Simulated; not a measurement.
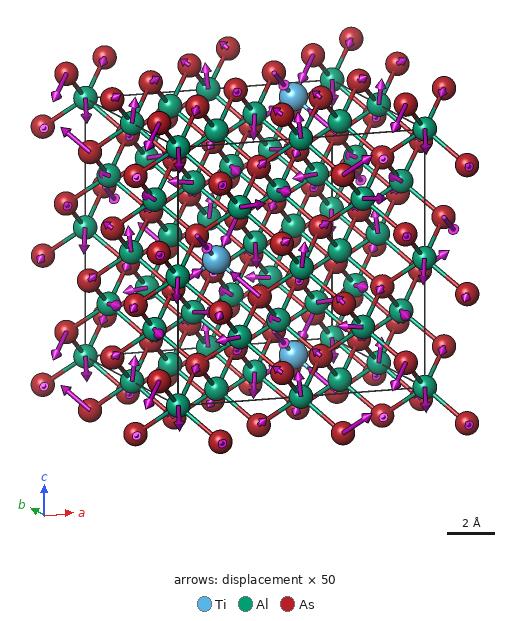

A relaxation of a defect cell of composition TiAl$_{15}$As$_{16}$ (cell charge +1). The starting structure is drawn; purple arrows show the displacements, 50 times their true length.

The picture is a ball-and-stick view of the conventional cell (2 times the calculation's cell), seen slightly off an axis. Lengths and directions refer to the drawn axes.

Case: Ti on a Al site (a), charge +1, atoms relaxed at the host's cell.

The calculation used an electronic-structure code, DFT PBE, scalar-relativistic, plane waves, PAW. Set-up: plane-wave cutoff 420 eV; k-point mesh 2 × 2 × 2; occupations gaussian; smearing width 0.01 eV; mesh shifted by (0.5, 0.5, 0.5); collinear spin; atoms relaxed in a fixed cell; force threshold 0.025 eV/Å; at most 45 steps.

> Atoms of which element are displaced furthest, and by how much?

Arsenic: up to 0.035 Å, against 0.024 Å for aluminium.

> Describe the change and its energy.

The largest moves, 0.035 Å, are those of As atoms. Largest moves by element: As 0.035 Å, Al 0.024 Å. Ti stays in place. The cell doesn't change. Among the contacts that change: As–Ti 2.525 → 2.491 Å, Al–As 2.480 → 2.508 Å, Al–As 2.479 → 2.470 Å. After 2 geometry steps the energy has fallen by 55.0 meV per cell of the calculation. The largest force component goes from 0.24 to 0.004 eV/Å. The program noted that the starting moments weren't kept. Cost: 95 s on 4 threads of Arm Neoverse V2, on a shared host, peak memory 2.7 GiB.

Limits of the set-up: the cell is charged, on a uniform background, and energies carry no finite-size correction.
